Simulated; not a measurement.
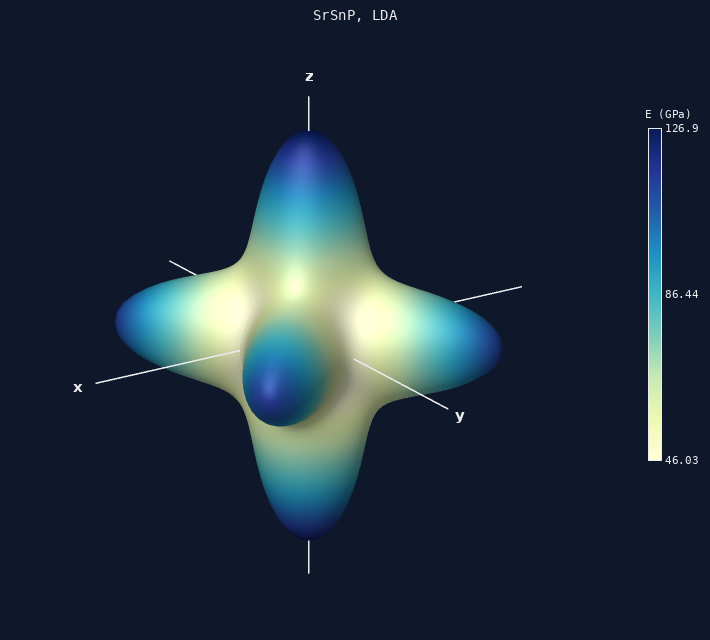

The figure shows the Young's modulus as a surface whose radius and colour give its value in each direction for SrSnP, space group P4/nmm (No. 129).

Structure:
```yaml
crystal:
  lattice:
    - [4.28138, 0.00000, 0.00000]
    - [0.00000, 4.28138, 0.00000]
    - [0.00000, 0.00000, 8.76987]
  atoms:
    - { symbol: Sr, position: [0.00000, 0.50000, 0.66820] }
    - { symbol: Sr, position: [0.50000, 0.00000, 0.33180] }
    - { symbol: Sn, position: [0.50000, 0.00000, 0.94893] }
    - { symbol: Sn, position: [0.00000, 0.50000, 0.05107] }
    - { symbol: P, position: [0.00000, 0.50000, 0.32976] }
    - { symbol: P, position: [0.50000, 0.00000, 0.67024] }
```

Method: elastic stress-strain coefficients at zero temperature from small strains of the given cell, Voigt order xx yy zz yz xz xy, Cartesian axes of the cell vectors; plane waves with PAW datasets, Γ-centred k mesh. Level: LDA, no spin polarisation.

- wave cutoff: 420 eV
- k mesh: 8×8×4
- occupations: Fermi–Dirac
- smearing width: 0.15 eV
- ions: relaxed
- strain amplitude: 0.005

**How anisotropic is Young's modulus?**

Over all directions E runs from 46 to 127 GPa, a ratio of 2.8, a strong anisotropy.

**What is E along the Cartesian axes and along their diagonal?**

E is 48 GPa along x, 48 GPa along y and 127 GPa along z, and 63 GPa along the body diagonal x + y + z.

Caveats: metal sensitive to the k mesh.

Cost: a run of the LDA elastic-constant calculation behind this (6 atoms in its input) took 18 min (wall time) on 2 threads of Intel Xeon at 2.5 GHz (Skylake/Cascade Lake), with a peak memory of 0.81 GiB. Command: `dft run input.yaml --threads 2 --pin off --max-ram 6144MiB --backend cpu --events-out ev --progress --plain --runs-dir out`. The host was shared with other jobs. The program was a development build.
